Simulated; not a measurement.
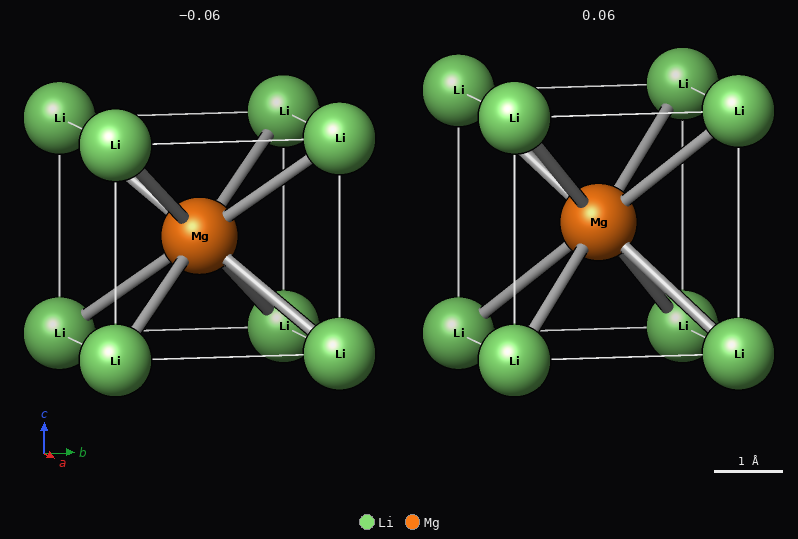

A crystal of LiMg (set up in P4/mmm), under strain along c alone (the other axes held, atoms fixed by symmetry), with energies (extrapolated to zero smearing) counted from the relaxed crystal, which is the row at zero. The picture shows the first and the last member. A ball-and-stick model of the cell of the calculation, seen slightly off an axis.

Computed with an electronic-structure code: DFT r2SCAN, scalar-relativistic, plane waves, PAW. Set-up: plane-wave cutoff 500 eV; k-point mesh 12 × 12 × 12; occupations gaussian; smearing width 0.1 eV; no spin polarisation.

```json
{"strain": "−0.06", "energy (meV/atom)": "9.29", "a (Å)": "3.432", "c (Å)": "3.224"}
{"strain": "−0.04", "energy (meV/atom)": "4.25", "a (Å)": "3.432", "c (Å)": "3.292"}
{"strain": "−0.02", "energy (meV/atom)": "?", "a (Å)": "?", "c (Å)": "?"}
{"strain": "0.0", "energy (meV/atom)": "0.00", "a (Å)": "3.432", "c (Å)": "3.430"}
{"strain": "0.02", "energy (meV/atom)": "1.16", "a (Å)": "3.432", "c (Å)": "3.498"}
{"strain": "0.04", "energy (meV/atom)": "3.73", "a (Å)": "3.432", "c (Å)": "3.567"}
{"strain": "0.06", "energy (meV/atom)": "7.26", "a (Å)": "3.432", "c (Å)": "3.635"}
```

Question: Fill in the missing row.

Answer: A parabola through three neighbouring rows (−0.06, −0.04, 0.0) gives, with Lagrange weights, (−0.3333)(9.29) + (1.0000)(4.25) + (0.3333)(0.00) = 1.15 meV/atom. The calculation gives 1.13 meV/atom (a = 3.432 Å, c = 3.361 Å). The estimate is 0.02 meV/atom too high. From the first member to the last: Mg–Mg 3.224 → 3.635 Å, Li–Mg 2.913 → 3.032 Å.

The whole series:

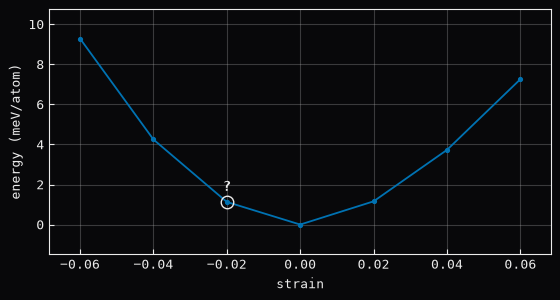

Time and hardware: 7 of the runs behind this (r2SCAN single point; inputs of 2 atoms) needed 4.8 to 8.4 s of wall time each (median 6.2 s), on one thread (processor not recorded). The program was a development build.
